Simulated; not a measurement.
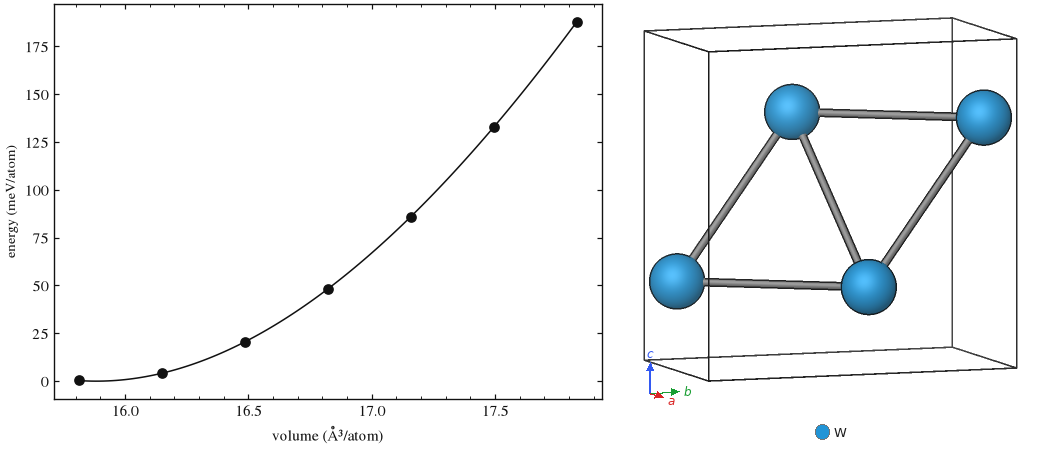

The plot gives the computed energy against volume for W, space group Pbcm (No. 57). The conventional cell is drawn beside the plot.

The given structure:
```
CELL_PARAMETERS angstrom
2.80966 0.00000 0.00000
0.00000 4.86387 0.00000
0.00000 0.00000 4.92370
ATOMIC_POSITIONS crystal
W 0.79317 0.93684 0.75000
W 0.20683 0.43684 0.75000
W 0.20683 0.06316 0.25000
W 0.79317 0.56316 0.25000
```

Computed with an electronic-structure code: all-electron LAPW DFT, no spin polarisation; energies at scaled volumes of the given cell, shape and fractions fixed, counted from the fit's minimum, third-order Birch-Murnaghan fit. Level: LDA.

```json
{"setting": "k mesh", "value": "9×6×6"}
{"setting": "occupations", "value": "Fermi–Dirac"}
{"setting": "smearing width", "value": "0.05 eV"}
{"setting": "potentials", "value": "all electron LAPW, scalar relativistic"}
{"setting": "program settings", "value": "basis error eV/atom 0.002"}
```

From this curve and the settings, what does the calculation give for the pressure at the same points?

The pressure falls from 1.40 GPa at volume 15.81 Å³/atom to −27.98 GPa at 17.83 Å³/atom, and changes sign near 15.89 Å³/atom.

| volume (Å³/atom) | pressure (GPa) |
| --- | --- |
| 15.81 | 1.40 |
| 16.15 | −4.90 |
| 16.49 | −10.57 |
| 16.82 | −15.66 |
| 17.16 | −20.22 |
| 17.49 | −24.32 |
| 17.83 | −27.98 |

Note: the atomic fractions, and in a volume scan the shape, are frozen while scaling, which makes layered, chain and framework solids too stiff.

The LDA equation of state behind this (4 atoms in its input) took 9 min (wall time) on 2 threads of Arm Neoverse V2. The host was shared, so the time is rough. The program was a development build.
